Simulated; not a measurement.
# Zn (Im-3m): a series of runs

Aim: see how the results for Zn move with the level of theory and the settings. Levels: RPBE, revPBE, PBE, LDA, PBEsol. Tasks: band structure.

All numbers are computed with an electronic-structure code; they aren't measurements. Logs are shortened: lines on timing, memory, paths and dates and some standing lists are left out, and cuts for length are marked.

### Step 1. The crystal as given

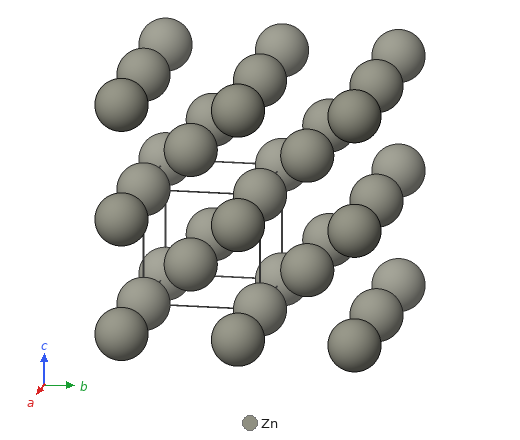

The structure, seen slightly off an axis (zinc grey).

This isn't the form of Zn at room conditions, which is hcp.

### Step 2. Band structure, RPBE

File input.yaml:

```yaml
crystal:
  lattice:
    - [-1.569037, 1.569037, 1.569037]
    - [1.569037, -1.569037, 1.569037]
    - [1.569037, 1.569037, -1.569037]
  atoms:
    - { symbol: Zn, position: [0.0, 0.0, 0.0] }
hamiltonian:
  xc: rpbe
  pseudopotentials: { kind: paw }
kpoints:
  mp_grid: { grid: [12, 12, 12] }
  band_path:
    path:
      - [[0.0, 0.0, 0.0], [0.5, -0.5, 0.5], [0.0, 0.0, 0.5], [0.0, 0.0, 0.0], [0.25, 0.25, 0.25], [0.5, -0.5, 0.5]]
      - [[0.25, 0.25, 0.25], [0.0, 0.0, 0.5]]
    npoints: 14
scf:
  occupations: { method: fermi_dirac, width: 0.05 }
  n_extra_bands: 6
output:
  forces: true
  stress: true
  eigenvalues: true
  fatbands: false
```

Potentials or basis: built-in PAW.

Run with:

```
dft run input.yaml --threads 2 --pin off --max-ram 5632MiB --backend cpu --events-out ev --progress --plain --runs-dir out
```

What it wrote:

```text
Warning: RAYON_NUM_THREADS=2 ignored (pool sized by the plan → 2); use --threads N
scf.n_extra_bands = 6 over 6 filled bands (N_el = 12.0): the run solves 12 bands
Engine: dft, aarch64-unknown-linux-gnu
Pseudopotentials: kind: paw
Pseudopotential: Zn, paw, valence charge 12, recommended cutoff 420 eV (normal), Zn.paw
Functional definition: RPBE
  parameter kappa = 0.804
  parameter beta = 0.06672455060314922
  exchange = rpbe_x(kappa = kappa, mu = beta*pi^2/3)
  correlation = pbe_c(beta = beta)
Crystal: 1 atoms, lattice volume = 15.451 Å³
Basis set: ecut = 420 eV, 321 PW (Γ), exchange–correlation on 40×40×40 points (8 copies of the dense FFT grid, shifted against one another)
Bands: 12, of which v1, the nominal top of the filled ones, is band 6 counted from 1 (5 counted from 0)
Symmetry: 48 space group operations
Space group: Im-3m (ITA 229), of the structure as read, at distance tolerance 2.5e-5 Å
k-points: 72 of 1728
Non-local potential: Zn, projectors of the file, l = 0: 2, l = 1: 2, l = 2: 3, l = 3: 1
PAW form: soft (Blöchl's): semilocal exchange-correlation on the pseudo side does not see the compensation charge
PAW frozen core: Zn, regenerated for the run's functional, and the local potential with it (the file was generated under x = pbe(κ = 0.804, μ = 0.2195149727645171), c = pbe(β = 0.06672455060314922))
PAW one-centre angular grid: Zn, 590 points (default); XC on 64 Gauss nodes
Initial density: superposition of atomic densities (neutral atoms: chi_scale 0, normalization atom), corrected by the library's trained network
Initial wavefunctions: pseudopotential atomic-orbital guess
Functional: x = rpbe, c = pbe(β = 0.06672455060314922)
SCF iter   1: F=—  HF=-3324.353114 eV  |F-HF|=—  |Δ(HF+E_count)|=         —  Δρ=8.35e-3  dr2=5.08e-3  ethr=1.77e-3  ⟨swp⟩=5.1  Hψ=5204  notcnv=0  defer=1
preconditioner: auto → none  [metal: Δε(μ)=0.073 eV  Ē_g=20.984 eV  σ=0.050 eV  W_gap=0.35  n_scr=0 (ndim 8)  ℏωp=32.7 eV  f_vac=0.000  D(μ)=0.50/eV (n_scr^D=0)]
SCF iter   2: F=—  HF=-3324.352628 eV  |F-HF|=—  |Δ(HF+E_count)|=   4.86e-4  Δρ=4.77e-3  dr2=2.24e-3  ethr=4.24e-5  ⟨swp⟩=2.0  Hψ=2198  notcnv=0  defer=87
SCF iter   3: F=—  HF=-3324.351363 eV  |F-HF|=—  |Δ(HF+E_count)|=   1.26e-3  Δρ=6.58e-4  dr2=4.06e-5  ethr=1.87e-5  ⟨swp⟩=2.0  Hψ=1529  notcnv=0  defer=88
SCF iter   4: F=—  HF=-3324.351390 eV  |F-HF|=—  |Δ(HF+E_count)|=   2.63e-5  Δρ=5.85e-4  dr2=2.57e-5  ethr=3.38e-7  ⟨swp⟩=2.0  Hψ=1209  notcnv=0  defer=88
SCF iter   5: F=—  HF=-3324.351382 eV  |F-HF|=—  |Δ(HF+E_count)|=   7.79e-6  Δρ=1.88e-4  dr2=3.03e-6  ethr=2.15e-7  ⟨swp⟩=2.1  Hψ=1155  notcnv=0  defer=88
SCF iter   6: F=—  HF=-3324.351381 eV  |F-HF|=—  |Δ(HF+E_count)|=   9.37e-7  Δρ=5.44e-5  dr2=2.61e-7  ethr=2.52e-8  ⟨swp⟩=2.1  Hψ=1169  notcnv=0  defer=88
SCF iter   7: F=-3324.351381 eV  HF=-3324.351381 eV  |F-HF|=2.44e-10  |Δ(HF+E_count)|=   8.61e-8  Δρ=1.47e-6  dr2=1.90e-10  ethr=8.33e-10  ⟨swp⟩=7.0  Hψ=3963  notcnv=0
SCF 1 converged in 7 iterations: F = -3324.351381 eV  dr2 = 1.90e-10
NSCF: frozen V_eff on 86 k-points
SCF converged after 7 iterations
Free energy (F): -3324.351381 eV
Harris-Foulkes:  -3324.351381 eV  (|F-HF|=2.44e-10)
Internal energy: -3324.347514 eV  (E = F + TS)
E sigma→0 (E₀):  -3324.349448 eV
Entropy (-TS):   -0.003867 eV (-3.867 meV/atom)
Fermi energy:    11.031159 eV
--- Per-component energies (eV) ---
  E_band       = 48.808435
  E_kinetic    = 130.557363
  E_local      = -1541.490270  (includes V_loc(G=0)·N_el)
  E_nonlocal   = 610.980447
  E_hartree    = 646.304528
  E_xc         = -137.801930
  E_vxc        = -51.768721  (∫ρ·V_xc dr)
  E_paw        = -1830.473013  (= ΣΔE_a)
  E_vpaw       = -392.078426  (= ΣTr[D̂ρ^β])
  E_aug_tail   = -0.000302  (compensation charges beyond the density's cutoff)
  E_ewald      = -1202.350342
  E_core_change = -0.073995  (= ΣΔE_core)
  E_smearing   = -0.003867  (= −TS)
  E_closure    = -0.000000  (closes the sum)
  Σ components = -3324.351381   (vs F -3324.351381, Δ=0.00e0)
--- Forces (eV/Å), atoms counted from 1 ---
  atom   1  Zn    -0.00000000    -0.00000000     0.00000000
  max |Σ_I F_I| component: 6.47e-32 eV/Å
--- Stress (GPa, compression-positive) ---
        2.537083       0.000000       0.000000
        0.000000       2.537083      -0.000000
       -0.000000       0.000000       2.537083
  P = ⅓ Tr σ = 2.5371 GPa (25.371 kbar)
--- Band table (eV; the first three rows and the last of 72) ---
  k-point 0: bands = ["0.7153", "3.3124", "3.3124", "3.3124", "3.8079", "3.8079", "30.1031", "30.1031", "30.1031", "31.3330", "31.3330", "31.3330"]
  k-point 1: bands = ["0.9336", "3.2921", "3.3172", "3.3631", "3.7892", "3.8091", "27.2021", "28.6388", "29.0753", "30.0841", "30.2215", "31.2049"]
  k-point 2: bands = ["1.5607", "3.2369", "3.3454", "3.5046", "3.7535", "3.8132", "23.0250", "26.6010", "27.2755", "28.6437", "29.3113", "31.8712"]
  k-point 71: bands = ["2.7619", "2.7619", "4.0602", "4.0602", "4.0602", "15.2258", "15.2258", "15.2258", "18.5988", "19.4854", "19.4854", "43.0206"]
```

Wall time 0.85 s (2 threads of Arm Neoverse V2, shared host); peak memory 0.26 GiB.

What came out:

| Item | Value |
| --- | --- |
| Free energy | -3324.3514 eV |
| Pressure | 2.5 GPa |
| Band gap on the k mesh | none (metal or under the smearing width) |

Levels at the corners of the path, in eV from the Fermi level:
```tsv
point	band 4	band 5	band 6	band 7	band 8	band 9
Γ	-7.72	-7.22	-7.22	19.07	19.07	19.07
H	-6.97	-6.97	4.19	4.19	4.19	7.57
N	-7.19	-6.89	-2.65	-0.95	11.30	12.57
Γ	-7.72	-7.22	-7.22	19.07	19.07	19.07
P	-7.18	-7.18	1.96	2.28	2.28	2.28
H	-6.97	-6.97	4.19	4.19	4.19	7.57
P	-7.18	-7.18	1.96	2.28	2.28	2.28
N	-7.19	-6.89	-2.65	-0.95	11.30	12.57
```

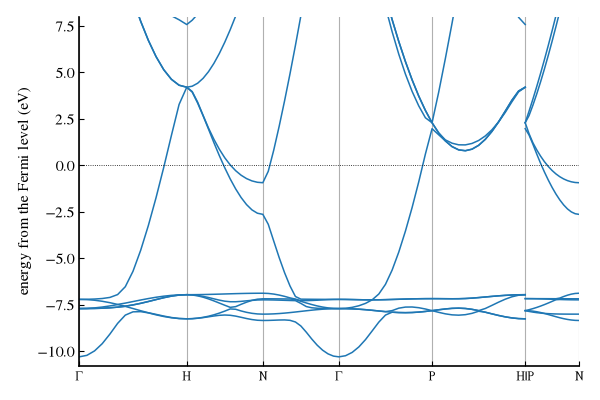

Bands along the path.

Caveat: the PAW data sets come from PBE, with cores solved anew for the run's functional, which leaves a small shift of forces and pressure.

### Step 3. Band structure, revPBE

input.yaml: that of step 2 with these lines changed.

```diff
@@ -8,3 +8,3 @@
 hamiltonian:
-  xc: rpbe
+  xc: revpbe
   pseudopotentials: { kind: paw }
```

Potentials or basis: built-in PAW.

Run with:

```
dft run input.yaml --threads 2 --pin off --max-ram 5632MiB --backend cpu --events-out ev --progress --plain --runs-dir out
```

It took 0.83 s on 2 threads of Arm Neoverse V2, shared host; peak memory 0.25 GiB.

Results (log left out):

| Quantity | Value |
| --- | --- |
| Free energy | -3322.7976 eV |
| Pressure | 1.7 GPa |
| Band gap on the k mesh | none (metal or under the smearing width) |

Levels at the corners of the path, in eV from the Fermi level:
```tsv
point	band 2	band 3	band 4	band 5	band 6	band 7	band 8	band 9	band 10	band 11
Γ	-7.72	-7.72	-7.72	-7.22	-7.22	19.04	19.04	19.04	20.32	20.32
H	-8.27	-6.97	-6.97	-6.97	4.19	4.19	4.19	7.54	8.48	8.48
N	-8.01	-7.24	-7.19	-6.89	-2.64	-0.95	11.29	12.58	15.13	16.62
Γ	-7.72	-7.72	-7.72	-7.22	-7.22	19.04	19.04	19.04	20.32	20.32
P	-7.83	-7.83	-7.18	-7.18	1.94	2.29	2.29	2.29	31.03	31.03
H	-8.27	-6.97	-6.97	-6.97	4.19	4.19	4.19	7.54	8.48	8.48
P	-7.83	-7.83	-7.18	-7.18	1.94	2.29	2.29	2.29	31.03	31.03
N	-8.01	-7.24	-7.19	-6.89	-2.64	-0.95	11.29	12.58	15.13	16.62
```

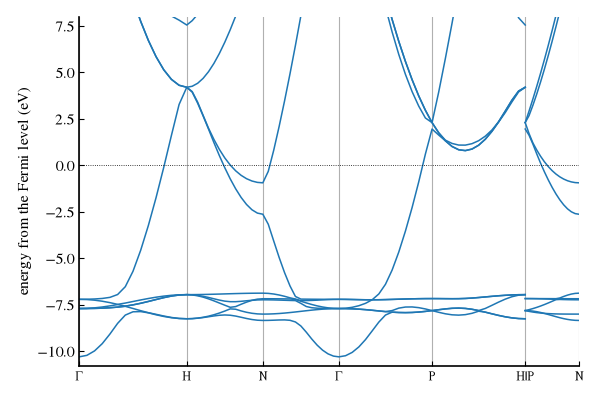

Bands along the path.

Caveat: the PAW data sets come from PBE, with cores solved anew for the run's functional, which leaves a small shift of forces and pressure.

### Step 4. Band structure, PBE

input.yaml: that of step 3 with these lines changed.

```diff
@@ -8,3 +8,3 @@
 hamiltonian:
-  xc: revpbe
+  xc: pbe
   pseudopotentials: { kind: paw }
```

Potentials or basis: built-in PAW.

Run with:

```
dft run input.yaml --threads 2 --pin off --max-ram 5632MiB --backend cpu --events-out ev --progress --plain --runs-dir out
```

What it wrote:

```text
Warning: RAYON_NUM_THREADS=2 ignored (pool sized by the plan → 2); use --threads N
scf.n_extra_bands = 6 over 6 filled bands (N_el = 12.0): the run solves 12 bands
[... 3 set-up lines as earlier in the session ...]
Functional definition: PBE
[... 2 set-up lines as earlier in the session ...]
  exchange = pbe_x(kappa = kappa, mu = beta*pi^2/3)
[... 1 set-up line as earlier in the session ...]
Crystal: 1 atoms, lattice volume = 15.451 Å³
Basis set: ecut = 420 eV, 321 PW (Γ), exchange–correlation on 40×40×40 points (8 copies of the dense FFT grid, shifted against one another)
Bands: 12, of which v1, the nominal top of the filled ones, is band 6 counted from 1 (5 counted from 0)
[... 2 set-up lines as earlier in the session ...]
k-points: 72 of 1728
[... 5 set-up lines as earlier in the session ...]
Functional: x = pbe(κ = 0.804, μ = 0.2195149727645171), c = pbe(β = 0.06672455060314922)
SCF iter   1: F=—  HF=-3318.940219 eV  |F-HF|=—  |Δ(HF+E_count)|=         —  Δρ=3.40e-3  dr2=1.06e-3  ethr=1.77e-3  ⟨swp⟩=5.1  Hψ=5222  notcnv=0  defer=1
preconditioner: auto → none  [metal: Δε(μ)=0.101 eV  Ē_g=20.929 eV  σ=0.050 eV  W_gap=0.46  n_scr=0 (ndim 8)  ℏωp=32.7 eV  f_vac=0.000  D(μ)=0.46/eV (n_scr^D=0)]
SCF iter   2: F=—  HF=-3318.940102 eV  |F-HF|=—  |Δ(HF+E_count)|=   1.17e-4  Δρ=2.71e-3  dr2=5.99e-4  ethr=8.86e-6  ⟨swp⟩=2.1  Hψ=2150  notcnv=0  defer=62
SCF iter   3: F=—  HF=-3318.939777 eV  |F-HF|=—  |Δ(HF+E_count)|=   3.25e-4  Δρ=4.31e-4  dr2=1.03e-5  ethr=4.99e-6  ⟨swp⟩=2.2  Hψ=1163  notcnv=0  defer=63
SCF iter   4: F=—  HF=-3318.939776 eV  |F-HF|=—  |Δ(HF+E_count)|=   1.40e-6  Δρ=1.58e-4  dr2=2.12e-6  ethr=8.55e-8  ⟨swp⟩=2.1  Hψ=1210  notcnv=0  defer=63
SCF iter   5: F=—  HF=-3318.939777 eV  |F-HF|=—  |Δ(HF+E_count)|=   7.96e-7  Δρ=3.80e-5  dr2=1.04e-7  ethr=1.77e-8  ⟨swp⟩=2.1  Hψ=1175  notcnv=0  defer=63
SCF iter   6: F=-3318.939777 eV  HF=-3318.939777 eV  |F-HF|=5.86e-8  |Δ(HF+E_count)|=   1.55e-8  Δρ=2.56e-5  dr2=5.49e-8  ethr=8.33e-10  ⟨swp⟩=6.4  Hψ=3303  notcnv=0
SCF 1 converged in 6 iterations: F = -3318.939777 eV  dr2 = 5.49e-8
NSCF: frozen V_eff on 86 k-points
SCF converged after 6 iterations
Free energy (F): -3318.939777 eV
Harris-Foulkes:  -3318.939777 eV  (|F-HF|=5.86e-8)
Internal energy: -3318.936133 eV  (E = F + TS)
E sigma→0 (E₀):  -3318.937955 eV
Entropy (-TS):   -0.003644 eV (-3.644 meV/atom)
Fermi energy:    10.870538 eV
--- Per-component energies (eV) ---
  E_band       = 47.051393
  E_kinetic    = 130.802196
  E_local      = -1541.359314  (includes V_loc(G=0)·N_el)
  E_nonlocal   = 610.997279
  E_hartree    = 645.667206
  E_xc         = -137.514332
  E_vxc        = -52.337685  (∫ρ·V_xc dr)
  E_paw        = -1825.178524  (= ΣΔE_a)
  E_vpaw       = -392.397301  (= ΣTr[D̂ρ^β])
  E_aug_tail   = -0.000303  (compensation charges beyond the density's cutoff)
  E_ewald      = -1202.350342
  E_smearing   = -0.003644  (= −TS)
  E_closure    = -0.000000  (closes the sum)
  Σ components = -3318.939777   (vs F -3318.939777, Δ=0.00e0)
--- Forces (eV/Å), atoms counted from 1 ---
  atom   1  Zn    -0.00000000     0.00000000    -0.00000000
  max |Σ_I F_I| component: 1.89e-31 eV/Å
--- Stress (GPa, compression-positive) ---
       -0.346710      -0.000000       0.000000
        0.000000      -0.346710      -0.000000
       -0.000000      -0.000000      -0.346710
  P = ⅓ Tr σ = -0.3467 GPa (-3.467 kbar)
--- Band table (eV; the first three rows and the last of 72) ---
  k-point 0: bands = ["0.5605", "3.1656", "3.1656", "3.1656", "3.6639", "3.6639", "29.8403", "29.8403", "29.8403", "31.2526", "31.2526", "31.2526"]
  k-point 1: bands = ["0.7789", "3.1453", "3.1706", "3.2165", "3.6451", "3.6651", "27.0213", "28.4075", "28.8701", "29.9847", "30.0759", "31.0850"]
  k-point 2: bands = ["1.4060", "3.0900", "3.1990", "3.3587", "3.6093", "3.6692", "22.8592", "26.3826", "27.1050", "28.5405", "29.1631", "31.7265"]
  k-point 71: bands = ["2.6167", "2.6167", "3.9173", "3.9173", "3.9173", "15.0566", "15.0566", "15.0566", "18.3368", "19.4069", "19.4069", "42.8743"]
```

Wall time 0.79 s (2 threads of Arm Neoverse V2, shared host); peak memory 0.25 GiB.

What came out:

| Property | Result |
| --- | --- |
| Free energy | -3318.9398 eV |
| Pressure | -0.3 GPa |
| Band gap on the k mesh | none (metal or under the smearing width) |

Levels at the corners of the path, in eV from the Fermi level:
```
point  band 2  band 3  band 4  band 5  band 6  band 7  band 8  band 9  band 10  band 11
    Γ   -7.70   -7.70   -7.70   -7.21   -7.21   18.97   18.97   18.97    20.38    20.38
    H   -8.25   -6.95   -6.95   -6.95    4.19    4.19    4.19    7.47     8.54     8.54
    N   -8.00   -7.23   -7.17   -6.87   -2.62   -0.96   11.25   12.58    15.17    16.63
    Γ   -7.70   -7.70   -7.70   -7.21   -7.21   18.97   18.97   18.97    20.38    20.38
    P   -7.81   -7.81   -7.17   -7.17    1.89    2.31    2.31    2.31    31.05    31.05
    H   -8.25   -6.95   -6.95   -6.95    4.19    4.19    4.19    7.47     8.54     8.54
    P   -7.81   -7.81   -7.17   -7.17    1.89    2.31    2.31    2.31    31.05    31.05
    N   -8.00   -7.23   -7.17   -6.87   -2.62   -0.96   11.25   12.58    15.17    16.63
```

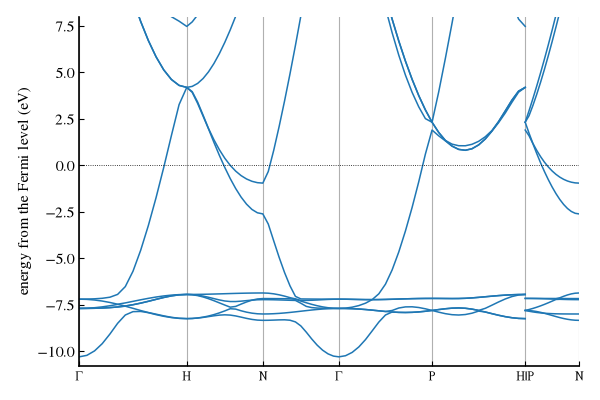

Bands along the path.

### Step 5. Band structure, LDA

input.yaml: that of step 4 with these lines changed.

```diff
@@ -8,3 +8,3 @@
 hamiltonian:
-  xc: pbe
+  xc: lda
   pseudopotentials: { kind: paw }
```

Run with:

```
dft run input.yaml --threads 2 --pin off --max-ram 5632MiB --backend cpu --events-out ev --progress --plain --runs-dir out
```

It took 0.78 s on 2 threads of Arm Neoverse V2, shared host; peak memory 0.25 GiB.

The run converged. Its results:

| Property | Result |
| --- | --- |
| Free energy | -3246.0971 eV |
| Pressure | -8.3 GPa |
| Band gap on the k mesh | none (metal or under the smearing width) |

Levels at the corners of the path, in eV from the Fermi level:
```
point  band 4  band 5  band 6  band 7  band 8  band 9
    Γ   -7.74   -7.23   -7.23   18.75   18.75   18.75
    H   -6.98   -6.98    4.17    4.17    4.17    7.28
    N   -7.20   -6.90   -2.56   -1.00   11.14   12.60
    Γ   -7.74   -7.23   -7.23   18.75   18.75   18.75
    P   -7.19   -7.19    1.76    2.37    2.37    2.37
    H   -6.98   -6.98    4.17    4.17    4.17    7.28
    P   -7.19   -7.19    1.76    2.37    2.37    2.37
    N   -7.20   -6.90   -2.56   -1.00   11.14   12.60
```

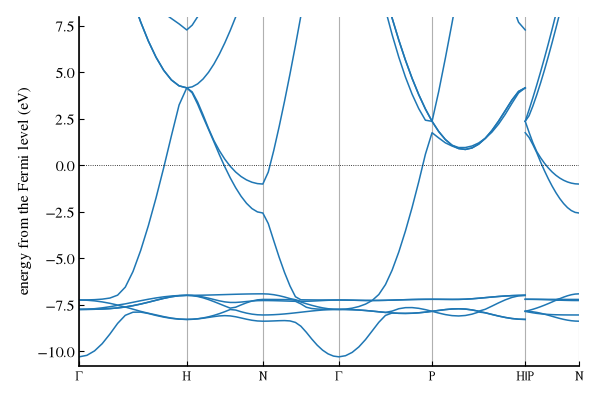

Bands along the path.

Caveat: the PAW data sets come from PBE, with cores solved anew for the run's functional, which leaves a small shift of forces and pressure.

(Continued in part 2 of 2.)
